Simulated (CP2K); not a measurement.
# A series of single points on BN

System: BN (P6₃mc, 4 atoms in the cell).
Method: Kohn-Sham DFT of a periodic cell, PBE, GTH-PBE with UZH-TZVP basis, no spin polarisation (CP2K 2026.2).

The 6 runs differ only in the geometry, by an even scaling of the cell at fixed fractional positions. The structure derives from a Materials Project entry.

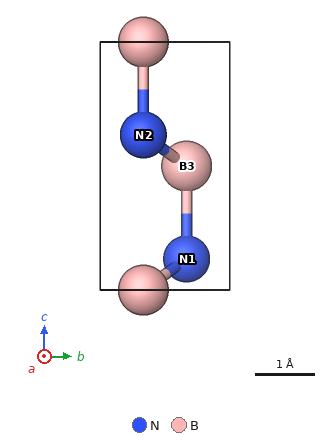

Figure 1. The structure of run 4 (ball-and-stick view of the cell of the calculation, along the a axis; atoms are numbered from 1 in the order of the input).

### Input of run 4
```
&GLOBAL
  PROJECT bn_eos
  RUN_TYPE ENERGY_FORCE
  PRINT_LEVEL LOW
&END GLOBAL
&FORCE_EVAL
  METHOD QS
  STRESS_TENSOR ANALYTICAL
  &DFT
    BASIS_SET_FILE_NAME BASIS_MOLOPT_UZH
    POTENTIAL_FILE_NAME POTENTIAL_UZH
    WFN_RESTART_FILE_NAME previous-RESTART.kp
    &MGRID
      CUTOFF 450
      REL_CUTOFF 60
      NGRIDS 4
    &END MGRID
    &QS
      METHOD GPW
      EPS_DEFAULT 1.0E-10
    &END QS
    &KPOINTS
      SCHEME MONKHORST-PACK 12 12 6
      GAMMA_CENTERED T
      SYMMETRY T
      SYMMETRY_BACKEND SPGLIB
    &END KPOINTS
    &SCF
      SCF_GUESS RESTART
      EPS_SCF 1.0E-6
      MAX_SCF 100
      ADDED_MOS 14
      CHOLESKY OFF
      EPS_EIGVAL 1.0E-7
      &DIAGONALIZATION ON
        ALGORITHM STANDARD
      &END DIAGONALIZATION
      &MIXING ON
        METHOD BROYDEN_MIXING
        ALPHA 0.4
        BETA 1.5
        NBUFFER 8
      &END MIXING
      &SMEAR ON
        METHOD FERMI_DIRAC
        ELECTRONIC_TEMPERATURE 580.23
      &END SMEAR
    &END SCF
    &XC
      &XC_FUNCTIONAL PBE
      &END XC_FUNCTIONAL
    &END XC
    &PRINT
      &KPOINTS ON
      &END KPOINTS
      &MULLIKEN ON
      &END MULLIKEN
      &MO ON
        ENERGIES T
        OCCUPATION_NUMBERS T
        &EACH
          QS_SCF 0
        &END EACH
        ADD_LAST NUMERIC
      &END MO
    &END PRINT
  &END DFT
  &SUBSYS
    &CELL
      A 2.5708536019 0.0000000000 0.0000000000
      B -1.2854268010 2.2264245287 0.0000000000
      C 0.0000000000 0.0000000000 4.2548482330
      PERIODIC XYZ
    &END CELL
    &COORD
      SCALED
      N   0.3333333333 0.6666666667 0.1252760000
      N   0.6666666667 0.3333333333 0.6252760000
      B   0.3333333333 0.6666666667 0.4997240000
      B   0.6666666667 0.3333333333 0.9997240000
    &END COORD
    &KIND N
      BASIS_SET TZVP-MOLOPT-PBE-GTH-q5
      POTENTIAL GTH-PBE-q5
    &END KIND
    &KIND B
      BASIS_SET TZVP-MOLOPT-PBE-GTH-q3
      POTENTIAL GTH-PBE-q3
    &END KIND
    &PRINT
      &ATOMIC_COORDINATES ON
      &END ATOMIC_COORDINATES
      &CELL ON
      &END CELL
    &END PRINT
  &END SUBSYS
  &PRINT
    &FORCES ON
    &END FORCES
    &STRESS_TENSOR ON
    &END STRESS_TENSOR
  &END PRINT
&END FORCE_EVAL
```

Command:
```bash
OMP_NUM_THREADS=1 cp2k.psmp -i bn_eos.inp -o bn_eos.out
```

Lattice vectors (Å) and fractional positions of run 4:
```
   2.570854    0.000000    0.000000
  -1.285427    2.226425    0.000000
   0.000000    0.000000    4.254848
N   0.333333  0.666667  0.125276
N   0.666667  0.333333  0.625276
B   0.333333  0.666667  0.499724
B   0.666667  0.333333  0.999724
```

Run 2 differs from it as follows:
```diff
-      A 2.5708536019 0.0000000000 0.0000000000
-      B -1.2854268010 2.2264245287 0.0000000000
-      C 0.0000000000 0.0000000000 4.2548482330
+      A 2.5194226731 0.0000000000 0.0000000000
+      B -1.2597113366 2.1818840378 0.0000000000
+      C 0.0000000000 0.0000000000 4.1697283350
```

### Results, with one run withheld

| run | volume per atom (Å³) | free energy per atom, from the lowest run given (meV) | pressure (GPa) | gap on the mesh (eV) |
| --- | --- | --- | --- | --- |
| 1 | 5.611 | 27.42 | 26.64 | 5.14 |
| 2 | 5.730 | ? | ? | ? |
| 3 | 5.850 | 1.41 | 8.71 | 5.21 |
| 4 | 6.088 | 0.00 | −6.19 | 5.27 |
| 5 | 6.208 | 7.06 | −12.65 | 5.29 |
| 6 | 6.327 | 18.71 | −18.55 | 5.31 |

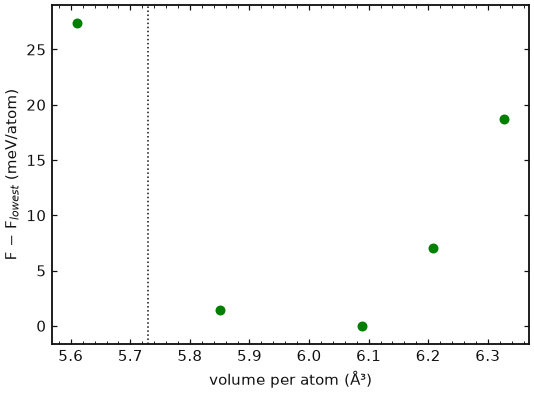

Figure 2. Free energy per atom of the runs given; the dotted line marks run 2.

What should run 2 give?

A cubic polynomial in V^(−2/3) (the Birch–Murnaghan form), fitted to the 5 runs given, misses them by at most 0.03 meV per atom. With x = V^(−2/3) − 0.30260 Å⁻², it reads F = −1.98 − 281.31 x + 1.683e+05 x² − 24505 x³ (meV per atom). At run 2 it gives 11.09 meV per atom, and the run itself gives 11.04. The slope of the fit gives a pressure −dF/dV of 17.32 GPa there, and the run prints 17.26 GPa. The two needn't agree exactly: the fit is approximate, and the printed stress is taken on a finite basis. The fit has its minimum at 5.983 Å³ per atom, where V d²F/dV² gives 369 GPa. Cell shape and fractional positions are held, so this is the stiffness under even scaling; the relaxed bulk modulus wasn't computed. The gap on the mesh goes, without turning, from 5.14 eV in run 1 to 5.31 eV in run 6; run 2 has 5.18 eV. These are gaps of this functional on this mesh, which can miss the band edges; they aren't the measured gap.

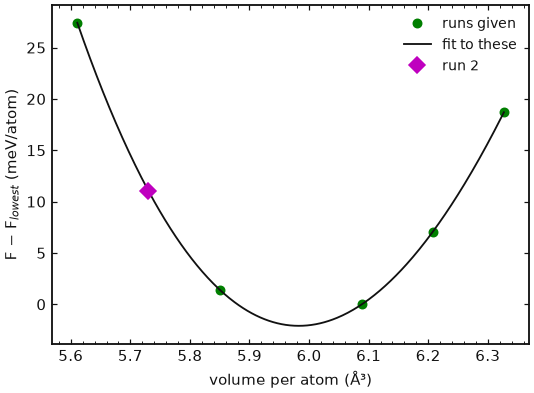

Figure 3. The fit and the withheld run.

### Some lines of the output (run 2)
```
[...]
 MO| Band gap:            0.395372 a.u.         10.758628 eV
 MO| Band gap:            0.390419 a.u.         10.623841 eV
 MO| Band gap:            0.372253 a.u.         10.129514 eV
 MO| Band gap:            0.421990 a.u.         11.482930 eV
 MO| Band gap:            0.411144 a.u.         11.187803 eV
 MO| Band gap:            0.381443 a.u.         10.379595 eV
 MO| Band gap:            0.378257 a.u.         10.292883 eV
 MO| Band gap:            0.450283 a.u.         12.252816 eV
 MO| Band gap:            0.371493 a.u.         10.108835 eV
 MO| Band gap:            0.376233 a.u.         10.237822 eV
 MO| Band gap:            0.371068 a.u.         10.097282 eV
 MO| Band gap:            0.394625 a.u.         10.738288 eV
 MO| Band gap:            0.355355 a.u.          9.669693 eV
 MO| Band gap:            0.340040 a.u.          9.252948 eV
```

Timing: 6 timed runs behind this (PBE single point; inputs of 4 atoms) took 58 to 76 s of wall time each (median 62 s), on one thread of Arm Neoverse V2. The hosts were shared, so the times are rough.
